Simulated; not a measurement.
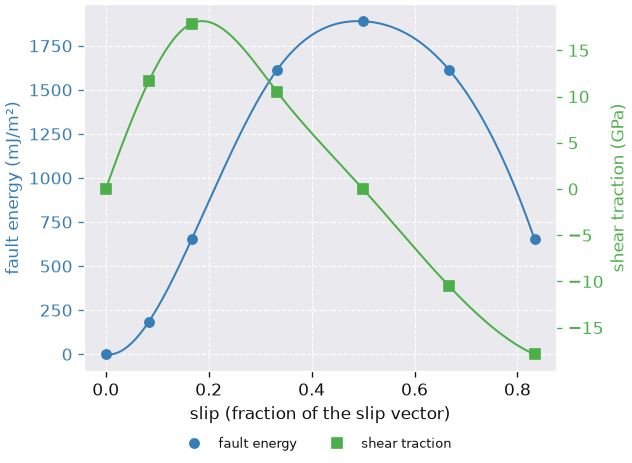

The plot gives the computed fault energy and shear traction against slip for Si, space group I4_1/amd (No. 141).

Cell as given: a = 2.645 Å, b = 3.644 Å, c = 13.583 Å, α = 90.00°, β = 90.00°, γ = 68.72°; 8 atoms.

Calculation: rigid slide of a crystal across a plane by tilting cell vector c, one fault a cell, unrelaxed, by plane-wave density functional theory with PAW datasets, free energies less that of the undisturbed cell; scalar-relativistic. Level: r2SCAN, no spin polarisation.

| setting | value |
| --- | --- |
| wave cutoff | 500 eV |
| k mesh | 24×17×5 |
| occupations | Gaussian |
| smearing width | 0.15 eV |
| k shift | (0, 0, 0) (mesh steps) |
| start | relaxed |
| height of the cut | 0 (fraction of cell vector c) |
| slip vector | (1, -1) (multiples of cell vectors a and b) |

The points at slip 0.6667 and 0.8333 follow from computed ones by symmetry.

The numbers behind the figure:

| slip (fraction of the slip vector) | fault energy (mJ/m²) | shear traction (GPa) |
| --- | --- | --- |
| 0.0000 | 0.0 | 0.00 |
| 0.0833 | 183.3 | 11.63 |
| 0.1667 | 651.1 | 17.90 |
| 0.3333 | 1615.5 | 10.48 |
| 0.5000 | 1889.6 | −0.01 |
| 0.6667 | 1615.5 | −10.48 |
| 0.8333 | 651.1 | −17.90 |

Timing: 5 of the runs behind this (r2SCAN single point; inputs of 8 atoms) took 81 s to 2.6 min of wall time each (median 2.1 min), on 2 threads of Intel Xeon Platinum 8488C (Sapphire Rapids). Launch command: `dft run input.yaml --threads 2 --pin off --max-ram 5120MiB --backend cpu --events-out ev --progress --plain --runs-dir out`. The hosts were shared, and the program was a development build.
